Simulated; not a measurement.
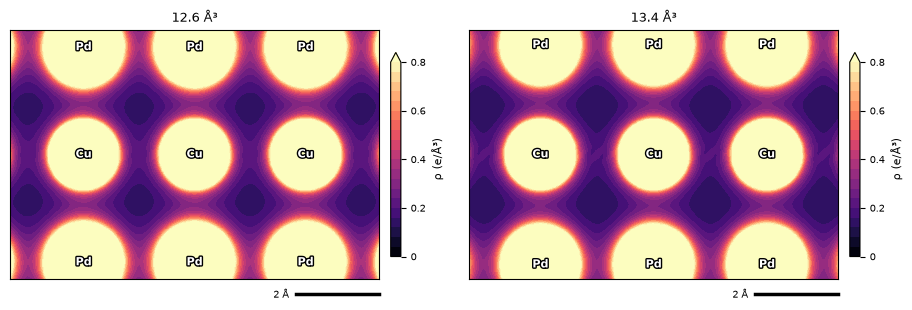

CuPd. The valence charge density (pseudo) of cells scaled evenly to different volumes (given per atom above each panel), on the (110) plane of each (indices in the axes of the cell below), at one length scale and on one colour scale.

A structure from a database of computed crystals, not necessarily the ambient phase.

Theory: Kohn-Sham DFT of a periodic cell, PBE0, built-in PAW.

In a PAW calculation such maps are meaningful between the atoms, not at the nuclei.

The largest cell:

```
CELL_PARAMETERS angstrom
2.70915 0.00000 0.00000
-1.35458 0.78207 4.21895
1.35458 -2.34620 0.00000
ATOMIC_POSITIONS crystal
Pd 0.50000 0.50000 0.50000
Cu 0.00000 0.00000 0.00000
```

| volume (Å³/atom) | Cu–Pd contact in the plane (Å) | ρ at its midpoint (e/Å³) | pressure (GPa) | 
| --- | --- | --- | --- |
| 12.60 | 2.572 | 0.326 | 13.9 | 
| 13.14 | 2.608 | ? | ? | 
| 13.41 | 2.626 | 0.293 | 1.8 | 

Estimate the missing row, and compare with the calculation.

Over the known rows ln ρ falls by 1.98 per Å of Cu–Pd distance (the line through the two), which gives 0.304 e/Å³ at 2.608 Å; the calculation gives 0.303 e/Å³. For the pressure, a straight line in volume between the neighbouring rows gives 5.8 GPa; the calculation gives 5.4, lower because pressure rises ever faster on compression.

Cost: 3 timed runs behind this (PBE0 single point; inputs of 2 atoms) took 24 to 27 s of wall time each, on 2 threads of AMD EPYC 7R13 (Zen 3). Launch command: `dft run input.yaml --threads 2 --pin off --max-ram 5632MiB --backend cpu --events-out ev --progress --plain --runs-dir out`. The hosts were shared, and the program was a development build.
